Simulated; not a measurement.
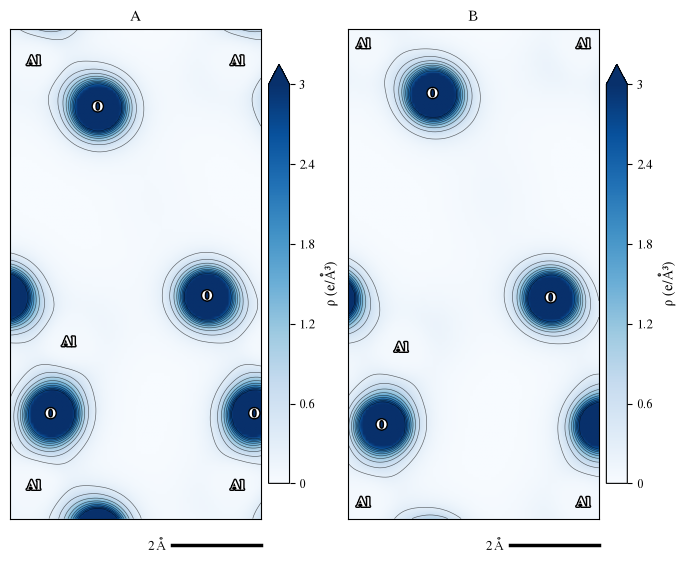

Al₂O₃. The valence charge density (pseudo) of two cells that differ in size and shape, on the (001) plane of each (indices in the axes of the calculation cell), at one length scale and on one colour scale: B has 14.6 Å³ an atom and A 14.1.

Space group Pnnm; a cell that goes back to a database of computed crystals (as listed there, or changed since), not necessarily the ambient phase.

Level of theory: DFT LDA, scalar-relativistic, plane waves, PAW.

Core electrons are frozen (PAW), and the valence fields are smoothed inside the atomic spheres.

The larger cell:

```yaml
crystal:
  lattice:
    - [4.95999, 0.00000, 0.00000]
    - [0.00000, 10.33897, 0.00000]
    - [0.00000, 0.00000, 2.85560]
  atoms:
    - { symbol: Al, position: [0.41388, 0.33100, 0.50000] }
    - { symbol: Al, position: [0.58612, 0.66900, 0.50000] }
    - { symbol: Al, position: [0.91388, 0.16900, 0.00000] }
    - { symbol: Al, position: [0.08612, 0.83100, 0.00000] }
    - { symbol: O, position: [0.73156, 0.22269, 0.50000] }
    - { symbol: O, position: [0.00000, 0.00000, 0.00000] }
    - { symbol: O, position: [0.76844, 0.72269, 0.00000] }
    - { symbol: O, position: [0.23156, 0.27731, 0.00000] }
    - { symbol: O, position: [0.26844, 0.77731, 0.50000] }
    - { symbol: O, position: [0.50000, 0.50000, 0.50000] }
```

The smaller cell: a = 4.593 Å, b = 9.573 Å, c = 3.213 Å, α = 90.00°, β = 90.00°, γ = 90.00°.

Q: What does the compression do to the bonding and the properties?

A: From the larger cell to the smaller, one Al–O contact goes from 1.80 to 1.67 Å, and the density at its midpoint from 0.72 to 0.93 e/Å³; the pressure goes from −13 to −9 GPa; the Kohn–Sham gap goes from 1.9 eV to 3.4 eV.

Of two timed runs behind this (LDA single point; inputs of 10 atoms), the shorter took 2.7 s of wall time and the longer 3.5 s, on 2 threads of AMD EPYC 9R45 (Zen 5). Launch command: `dft run input.yaml --threads 2 --pin off --max-ram 5120MiB --backend cpu --events-out ev --progress --plain --runs-dir out`. The hosts were shared with other jobs. The program was a development build.
